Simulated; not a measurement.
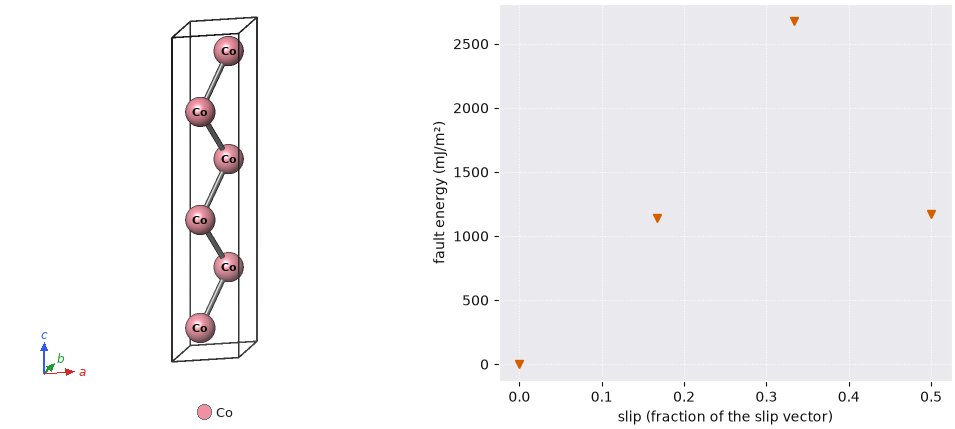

Plotted: fault energy against slip for Co, space group P6_3/mmc (No. 194). The cell is drawn beside the plot.

The given structure:
```xyz
6
Lattice="-1.2461 -2.1583 0.0000 1.2461 -2.1583 0.0000 0.0000 0.0000 12.1012" Properties=species:S:1:pos:R:3 pbc="T T T"
Co    0.0000   -1.4388    9.0757
Co    0.0000   -1.4388    1.0082
Co    0.0000   -1.4388    5.0420
Co    0.0000   -2.8777   11.0926
Co    0.0000   -2.8777    3.0251
Co    0.0000   -2.8777    7.0589
```

How it was computed, with an electronic-structure code: rigid slide of a crystal across a plane by tilting cell vector c, one fault a cell, unrelaxed, by plane-wave density functional theory with PAW datasets, free energies less that of the undisturbed cell; scalar-relativistic. Level: PBE, collinear spin.

| setting | value |
| --- | --- |
| wave cutoff | 420 eV |
| k mesh | 27×27×5 |
| occupations | Gaussian |
| smearing width | 0.15 eV |
| k shift | (0, 0, 0) (mesh steps) |
| start | relaxed |
| height of the cut | 0 (fraction of cell vector c) |
| slip vector | (1, 1) (multiples of cell vectors a and b) |

From this curve and the settings, what does the calculation give for the shear traction and total moment at the same points?

The shear traction goes from 0.00 GPa at slip 0.0000 to −27.91 GPa at 0.5000, not monotonically, with a high of 29.48 GPa at 0.1667. The total moment goes from 9.644 μB/cell at slip 0.0000 to 9.741 μB/cell at 0.5000, not monotonically, with a low of 9.624 μB/cell at 0.3333.

```csv
slip (fraction of the slip vector),shear traction (GPa),total moment (μB/cell)
0.0000,0.00,9.644
0.1667,29.48,9.732
0.3333,0.01,9.624
0.5000,-27.91,9.741
```

Note: state may not be the lowest.

Timing: 4 of the runs behind this (PBE single point; inputs of 6 atoms) took 30 s to 2.8 min of wall time each, on 2 threads of AMD EPYC 9R45 (Zen 5). Launch command: `dft run input.yaml --threads 2 --pin off --max-ram 5120MiB --backend cpu --events-out ev --progress --plain --runs-dir out`. The hosts were shared, and the program was a development build.
